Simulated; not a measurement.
```
CELL_PARAMETERS angstrom
6.50656 0.00000 0.00000
0.00000 6.50656 0.00000
0.00000 0.00000 6.50656
ATOMIC_POSITIONS crystal
Sb 0.37555 0.37555 0.37555
Sb 0.12445 0.62445 0.87555
Sb 0.87555 0.12445 0.62445
Sb 0.62445 0.87555 0.12445
Sb 0.62445 0.62445 0.62445
Sb 0.87555 0.37555 0.12445
Sb 0.12445 0.87555 0.37555
Sb 0.37555 0.12445 0.87555
Pt 0.00000 0.00000 0.00000
Pt 0.50000 0.00000 0.50000
Pt 0.50000 0.50000 0.00000
Pt 0.00000 0.50000 0.50000
```

Space group Pa-3; started from the measured structure prototype, which need not be the ambient phase.

These are results of DFT, r2SCAN, plane waves, PAW, not measurements.

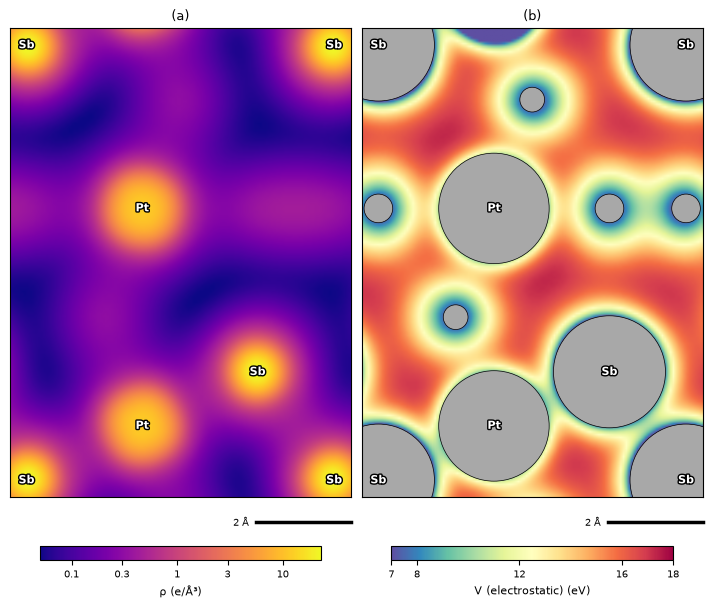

Sb2Pt. (a) valence electron density; (b) electrostatic potential energy of an electron on the (011) plane of the conventional cell. Grey discs cover the atomic cores in the potential map.

Core electrons are frozen (PAW), and the valence fields are smoothed inside the atomic spheres.

Question: Interpret the plot.

Answer:
- Atoms in the plane: Sb and Pt.
- Sb–Pt (2.70 Å): ρ is about 0.46 e/Å³ halfway.
- Sb–Sb (2.81 Å): ρ at the midpoint is about 0.44 e/Å³.
- Between the atoms the lowest density in this plane is 0.05 e/Å³.
- Outside the cores the potential energy rises away from the atoms and is highest about 1.9 Å from the nearest atoms; its zero is arbitrary.

Cost: the r2SCAN relaxation behind this (12 atoms in its input) took 2.6 min of wall time on 8 threads of Intel Xeon at 2.5 GHz (Skylake/Cascade Lake), with a peak memory of 2.3 GiB. Command: `dft run input.yaml --threads 8 --pin off --max-ram 20275MiB --backend cpu --events-out ev --progress --plain --runs-dir out`. The host was shared, and the program was a development build.
